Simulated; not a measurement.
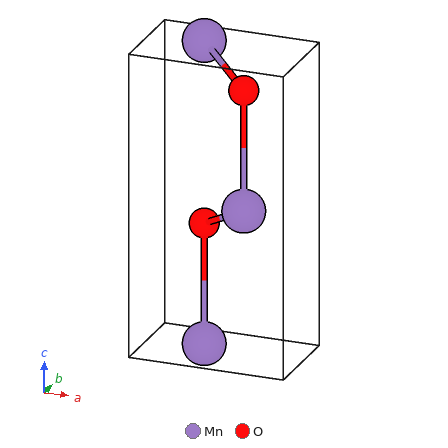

System: MnO, space group P6_3mc (No. 186). The picture shows the cell.

Input file:
```
crystal:
  lattice:
    - [3.4266587159, 0.0, 0.0]
    - [-1.713329358, 2.9675734981, 0.0]
    - [0.0, 0.0, 5.2141333146]
  atoms:
    - { symbol: Mn, position: [0.3333333333, 0.6666666667, -0.0056485177], spin: 4.43 }
    - { symbol: Mn, position: [0.6666666667, 0.3333333333, 0.4943514823], spin: -4.43 }
    - { symbol: O, position: [0.3333333333, 0.6666666667, 0.3920785177] }
    - { symbol: O, position: [0.6666666667, 0.3333333333, 0.8920785177] }
basis:
  ecutwfc: 420
  ecutrho_ratio: 4
kpoints:
  mp_grid: { grid: [8, 8, 6] }
  band_path:
    path:
      - [[0.0, 0.0, 0.0], [0.5, 0.0, 0.0], [0.33333333, 0.33333333, 0.0], [0.0, 0.0, 0.0], [0.0, 0.0, 0.5], [0.5, 0.0, 0.5], [0.33333333, 0.33333333, 0.5], [0.0, 0.0, 0.5]]
      - [[0.5, 0.0, 0.5], [0.5, 0.0, 0.0]]
      - [[0.33333333, 0.33333333, 0.5], [0.33333333, 0.33333333, 0.0]]
    npoints: 6
hamiltonian:
  xc: pbe
  hubbard: { sites: [{ species: Mn, l: d, u_eff: 3.9 }] }
scf:
  occupations: { method: gaussian, width: 0.05 }
  lower_state_search: "off"
output:
  forces: true
  stress: true
  eigenvalues: true
  populations: true
  hubbard: { sites: [{ species: Mn, l: d }] }
  eigenstates:
    nscf_kmesh: { grid: [8, 8, 6] }
    top_band: c46
    exchange_couplings: { magnetic: [{ site: 0 }, { site: 1 }], antisymmetric: true }
    magnetocrystalline_anisotropy: {}
magnetization:
  spin_polarized: true
checkpoint:
  read: start.run
  write: ck
  compress: false
  write_wavefunctions: false
  write_every: 100000
```

Command:
```bash
dft run input.yaml --threads 4 --pin off --max-ram 9216MiB --backend cpu --events-out ev --progress --plain --runs-dir out
```

How it was computed, with an electronic-structure code: plane-wave density functional theory, PAW datasets, Gaussian smearing 0.05 eV: exchange couplings of a collinear magnet by the force theorem, energy is minus the sum of J e_i.e_j over ordered pairs of unit vectors (each pair twice, positive J parallel); DM vectors, first order in spin-orbit coupling, for the partner in the cell given. Level: PBE+U, collinear spin. Hubbard U_eff: Mn 3.9 eV. The state reached is antiferromagnetic.

- PAW set: soft_2
- wave cutoff: 420 eV
- k mesh: 8×8×6

Predict the exchange couplings J of atom 1 (Mn) to its nearest 5 shells of magnetic neighbours. The cases: 3.27 Å; 3.43 Å; 4.74 Å; 5.21 Å; 5.85 Å.

The nearest shell has J = −7.96 meV, which favours antiparallel moments. The least value, −9.875 meV, is that of 3.43 Å, and the largest, 0.015 meV, that of 5.85 Å. In rising order: 3.43 Å (−9.875), 3.27 Å (−7.963), 5.21 Å (−0.450), 4.74 Å (−0.014), 5.85 Å (0.015), in meV. The number of such neighbours is 6 for 3.27 Å, 6 for 3.43 Å, 6 for 4.74 Å, 2 for 5.21 Å and 12 for 5.85 Å. The partner atom is 2 for 3.27 Å, 1 for 3.43 Å, 2 for 4.74 Å, 1 for 5.21 Å and 2 for 5.85 Å.

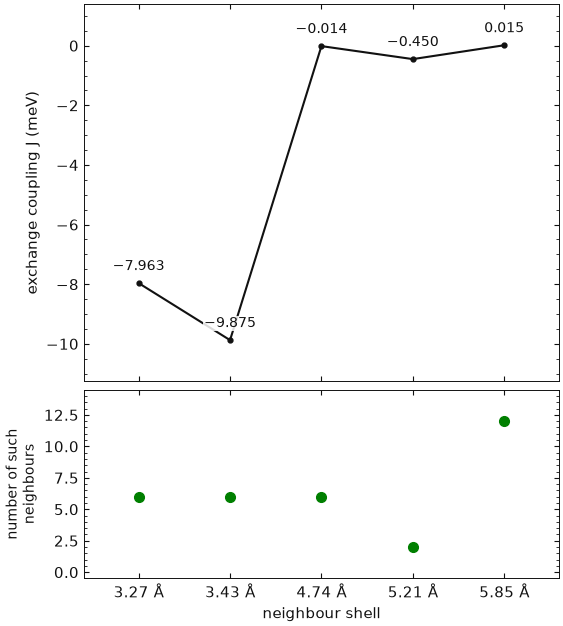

Limits of the calculation: a known weakness of the program can leave such a cell on a higher state; not tested for a lower state; state of the open shells carried from another run.

Cost: a run of the calculation behind this (4 atoms in its input, 2 SCF iterations) took 4.9 min of wall time on 4 threads of Intel Xeon Platinum 8175M (Skylake/Cascade Lake), with a peak memory of 2.2 GiB. The host was shared with other jobs. The program was a development build.
